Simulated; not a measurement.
System: a slab of MoSeS, 6 atoms in the cell.

```cif
data_structure
_symmetry_space_group_name_H-M 'P 1'
_symmetry_Int_Tables_number 1
_cell_length_a 3.2498
_cell_length_b 3.2498
_cell_length_c 22.1820
_cell_angle_alpha 90.000
_cell_angle_beta 90.000
_cell_angle_gamma 120.000
_cell_volume 202.88
loop_
_atom_site_label
_atom_site_type_symbol
_atom_site_fract_x
_atom_site_fract_y
_atom_site_fract_z
_atom_site_occupancy
Mo1 Mo 0.66667 0.33333 0.45028 1
Mo2 Mo 0.33333 0.66667 0.15159 1
Se1 Se 0.33333 0.66667 0.37457 1
Se2 Se 0.33333 0.66667 0.52594 1
S1 S 0.66667 0.33333 0.22068 1
S2 S 0.66667 0.33333 0.08254 1
```

Method: PBEsol, built-in PAW, no spin polarisation, no spin-orbit coupling, 9×9×2 k mesh, 420 eV cutoff, Fermi-Dirac smearing of 0.05 eV.

What will the band structure look like? The path is Γ–M–K–Γ.

The material is gapped. The gap along this path is 0.70 eV and direct: both edges lie at K. The top valence level at K is a single band, not degenerate (spin aside). The top valence band spans 1.0 eV and the lowest conduction band 1.2 eV. The direct gaps are 2.05 eV at Γ, 1.87 eV at M and 0.70 eV at K.

Spin-orbit coupling is left out, which matters for Mo and Se. The PAW data sets were made with another functional. The spacing between the layers, which shifts such gaps, was taken as given. LDA, GGA and most meta-GGA functionals understate gaps.

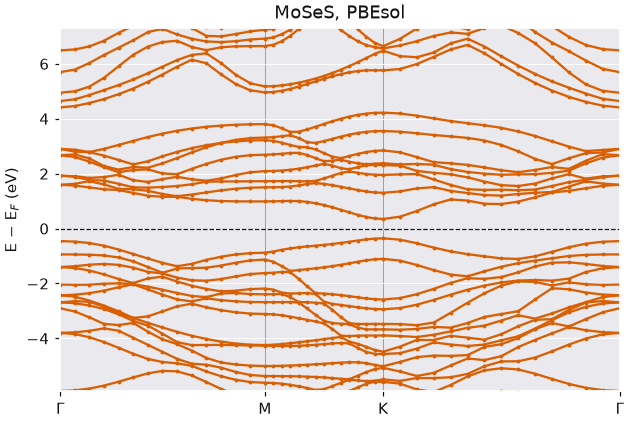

Band structure. Energies are counted from the Fermi level.

Timing: a run of the PBEsol band structure behind this (6 atoms in its input) took 97 s (wall time) on one thread of Intel Xeon at 2.3 GHz, with a peak memory of 0.97 GiB. Launch command: `dft run input.yaml --threads 1 --pin off --max-ram 3584MiB --backend cpu --events-out ev --progress --plain --runs-dir out`. The host was shared with other jobs. The program was a development build.
